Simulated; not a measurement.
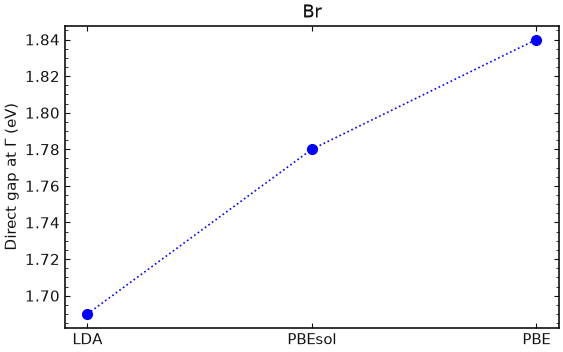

Direct gap at Γ, by several methods on one cell of Br, space group Cmce, 4 atoms in the primitive cell; a = 4.09 Å, b = 4.09 Å, c = 8.70 Å, α = 90.00°, β = 90.00°, γ = 69.26°. All runs are with spin-orbit coupling and carry no moments. The smallest gap is indirect or lies off these points.

| method | program | Γ (eV) |
| --- | --- | --- |
| LDA | unnamed code | 1.69 |
| PBEsol | unnamed code | 1.78 |
| PBE | unnamed code | 1.84 |

### One method is left out: r2SCAN. Predict its row. It was run as: r2SCAN, built-in PAW, 5×5×3 k mesh, 500 eV cutoff, Fermi-Dirac smearing of 0.05 eV.

A meta-GGA of this kind opens the gap over the LDA and GGA values shown, the highest of which is 1.84 eV (PBE) at Γ. r2SCAN gives 2.16 eV at Γ, which is +0.32 eV from PBE at Γ.

### How do the methods rank at Γ?

From low to high: LDA 1.69, PBEsol 1.78, PBE 1.84, r2SCAN 2.16 eV.

Settings. LDA: built-in PAW, 5×5×3 k mesh, 420 eV cutoff, Fermi-Dirac smearing of 0.05 eV. PBEsol: built-in PAW, 5×5×3 k mesh, 420 eV cutoff, Fermi-Dirac smearing of 0.05 eV. PBE: built-in PAW, 5×5×3 k mesh, 420 eV cutoff, Fermi-Dirac smearing of 0.05 eV.

LDA, GGA and most meta-GGA functionals understate gaps. LDA, PBEsol and r2SCAN: the PAW data sets were made with another functional. Over all k points computed the smallest gap is 1.60 eV in LDA, 1.69 eV in PBEsol, 1.75 eV in PBE and 2.05 eV in r2SCAN.

Wall time of the runs with 4 atoms in the input: LDA band structure with spin-orbit coupling, 46 s; PBE band structure with spin-orbit coupling, 46 s; r2SCAN band structure with spin-orbit coupling, 53 s; PBEsol band structure with spin-orbit coupling, 69 s. They ran on 2 threads of AMD EPYC 9R45 (Zen 5) or Intel Xeon 6975P-C (Granite Rapids). Each time covers all that its run computed. The hosts were shared, and the program was a development build.
